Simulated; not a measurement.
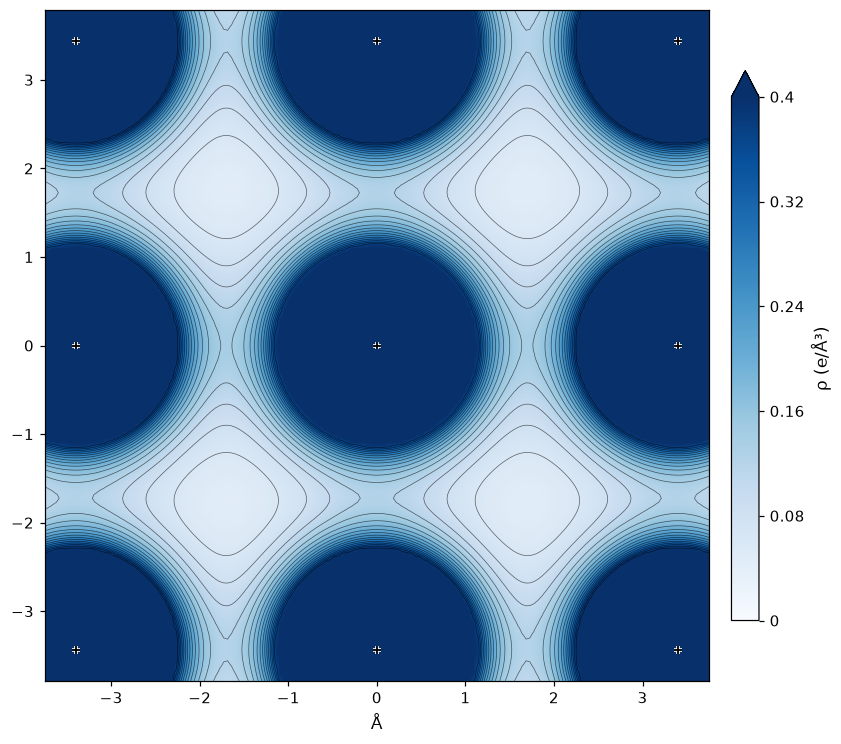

The valence charge density (pseudo) on a plane through atoms (crosses mark nuclei in the plane).

All numbers below come from an electronic-structure code, DFT PBEsol, scalar-relativistic, plane waves, PAW.

Candidates:
A. Ta$_{2}$Se, a = 3.35 Å, b = 3.35 Å, c = 9.93 Å, α = 90.00°, β = 90.00°, γ = 90.00°. Space group P4/nmm.
B. Tl, a = 4.84 Å, b = 4.84 Å, c = 4.84 Å, α = 90.00°, β = 90.00°, γ = 90.00°. Space group Fm-3m; computed without spin polarisation.
C. TlPb$_{3}$, a = 3.40 Å, b = 5.08 Å, c = 6.87 Å, α = 90.00°, β = 90.00°, γ = 90.00°. Space group Pmmm; computed without spin polarisation.

Which candidate gave the map?

Candidate C: TlPb$_{3}$ on the (010) plane of the conventional cell, which holds Pb and Tl. Pb–Pb (3.40 Å): ρ is about 0.14 e/Å³ halfway. Tl–Tl (3.40 Å): the density is about 0.12 e/Å³ at the midpoint.

Time and hardware: 3 timed runs behind this (PBEsol cell relaxation) needed 4.3 s to 2.7 min of wall time each, on 2 threads of Arm Neoverse V1. The hosts were shared, and the program was a development build.
